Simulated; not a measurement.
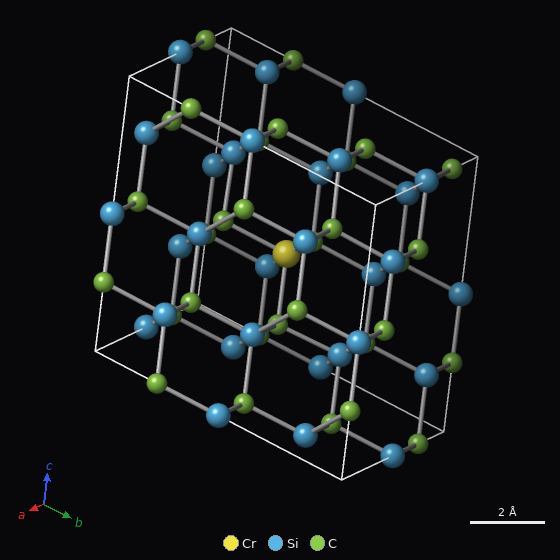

We look at a ball-and-stick model of the crystal slightly off an axis. Thin lines show the supercell, with boundary atoms drawn in all their periodic places. The host is SiC, in a cell of 32 sites, and the cell is neutral.

What kind of defect was put in?

Answer. Chromium on a silicon site (a substitutional impurity). It is bonded to four C in a tetrahedral arrangement at about 1.9 Å.

The calculation used DFT PBE, scalar-relativistic, plane waves, PAW, with plane-wave cutoff 420 eV, k-points on a 2×2×2 grid, Gaussian smearing of 0.01 eV, collinear spins.

Does the cell have a net magnetic moment?

Answer. Yes, a net moment of 2.0 μB per cell in this solution.

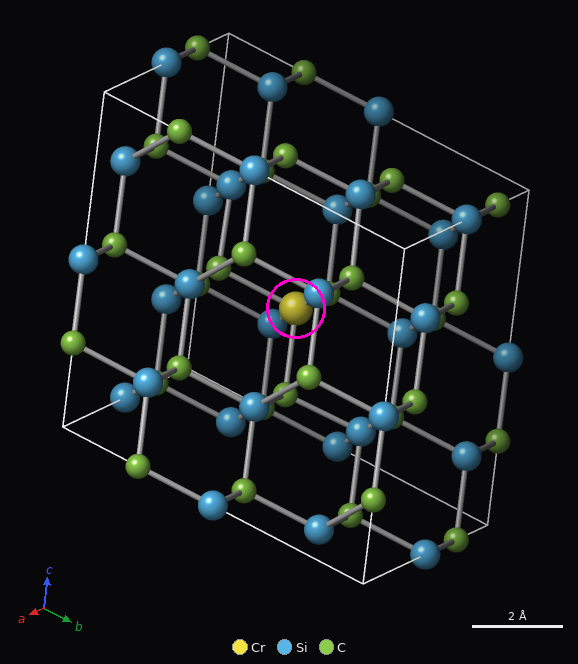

The same cell with a ring at the defect's site.

The atoms were relaxed in the host's cell with DFT PBE, scalar-relativistic, plane waves, PAW.

The PBE relaxation behind this (32 atoms in its input) needed 27 s of wall time on 4 threads of Arm Neoverse N1, with a peak memory of 0.98 GiB. The machine was shared, and the program was a development build.
